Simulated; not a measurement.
**Co: density, localisation and related maps**

The calculation's input:

```
crystal:
  lattice:
    - [-1.40232, 1.40232, 1.40232]
    - [1.40232, -1.40232, 1.40232]
    - [1.40232, 1.40232, -1.40232]
  atoms:
    - { symbol: Co, position: [0.0, 0.0, 0.0], spin: 2.0 }
hamiltonian:
  xc: pbe
  pseudopotentials: { kind: paw }
magnetization:
  spin_polarized: true
kpoints:
  mp_grid: { grid: [13, 13, 13] }
scf:
  occupations: { method: fermi_dirac, width: 0.05 }
output:
  forces: true
  stress: true
  eigenvalues: true
  write_density: true
  write_potential: true
  elf: true
  volumetric_format: npy
```

Run with:

```sh
dft run input.yaml --threads 1 --pin off --max-ram 2560MiB --backend cpu --events-out ev --progress --plain --runs-dir out
```

Below, planes, directions and counts refer to the conventional cell (a = 2.80 Å, b = 2.80 Å, c = 2.80 Å, α = 90.00°, β = 90.00°, γ = 90.00°).

Space group Im-3m; a cell that goes back to a database of computed crystals (as listed there, or changed since), not necessarily the ambient phase; spin-polarised.

These are results of an electronic-structure code, Kohn-Sham DFT of a periodic cell, PBE, built-in PAW, not measurements.

The density is the valence pseudo-density of a PAW calculation; it isn't the true density close to the nuclei.

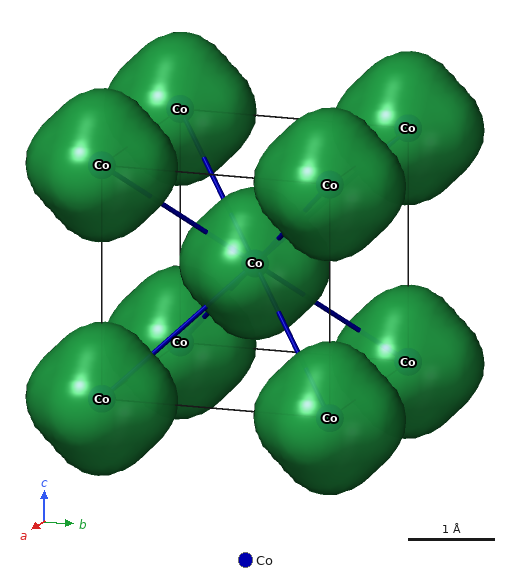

Figure 1. Isosurfaces of the magnetisation density (up minus down) at +0.1 (green) and −0.1 e/Å³ (red), seen slightly off an axis. Sticks mark near contacts.

### Which atoms carry the moments, and with what signs?

The largest spin moments sit on Co: +1.8 μB (×2) in one cell of 2 atoms: parallel main moments, as the calculation's own cell holds one site of this kind. The cell of the calculation (1 atoms) carries 1.7 μB of net spin moment. Only one sign reaches the isovalue.

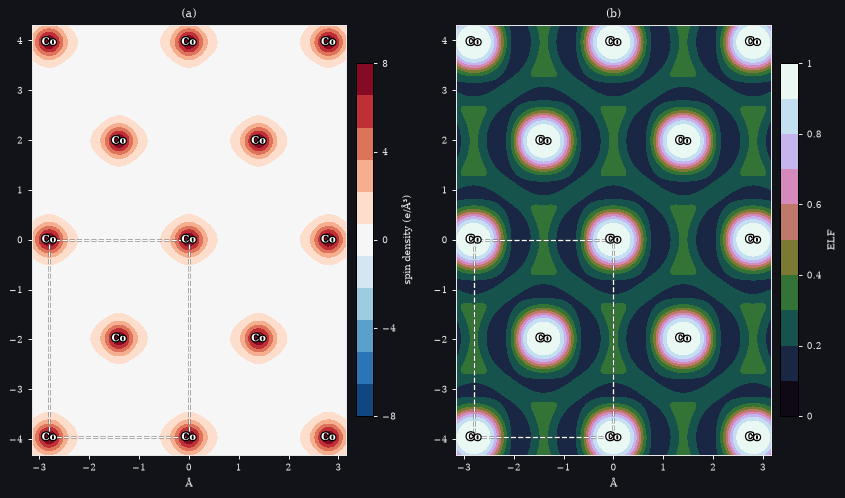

Figure 2. (a) spin density (up minus down); (b) ELF on the (011) plane of the conventional cell.

### What does the map show?

The section cuts through Co sites. Co–Co (2.43 Å): the ELF is about 0.25 at the midpoint: no shared electron pair shows on this line. The features right at Co lie inside the PAW spheres, where the map follows smoothed inner orbitals and isn't to be read closely.

### Does the calculation give a band gap?

It is gapless in this calculation (a metal or semimetal).

The PBE single point behind this needed 1.4 s (wall time) on one thread of AMD EPYC 9R45 (Zen 5). The host was shared, and the program was a development build.
